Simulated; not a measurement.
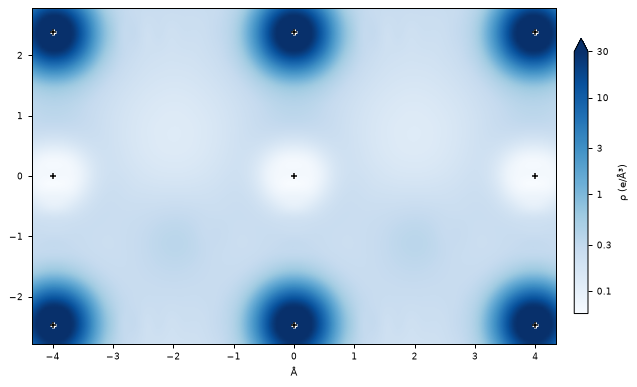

The valence charge density (pseudo) on a plane through atoms (crosses mark nuclei in the plane).

Computed with DFT LDA, scalar-relativistic, plane waves, PAW.

Candidates:
A. BN, a = 2.50 Å, b = 2.50 Å, c = 6.66 Å, α = 90.00°, β = 90.00°, γ = 120.00°. Space group P6₃/mmc; computed pressure about −5 GPa in this cell.
B. Al$_{3}$Cu$_{2}$, a = 4.00 Å, b = 4.00 Å, c = 4.86 Å, α = 90.00°, β = 90.00°, γ = 120.00°. Space group P-3m1; a cell that goes back to a database of computed crystals (as listed there, or changed since), not necessarily the ambient phase; computed pressure about 6 GPa in this cell; computed without spin polarisation.

**Which candidate gave the map?**

Candidate B: Al$_{3}$Cu$_{2}$ on the (100) plane of the conventional cell, which holds Al and Cu. Al–Cu (2.39 Å): ρ at the midpoint is about 0.37 e/Å³. Al–Cu (2.48 Å): ρ at the midpoint is about 0.29 e/Å³.

Wall-clock times: LDA single point (4 atoms), 0.6 s on 2 threads of Intel Xeon 6975P-C (Granite Rapids); LDA cell relaxation (5 atoms), 19 s on 2 threads of AMD EPYC 9R45 (Zen 5). This isn't a like-for-like benchmark. The hosts were shared, and the program was a development build.
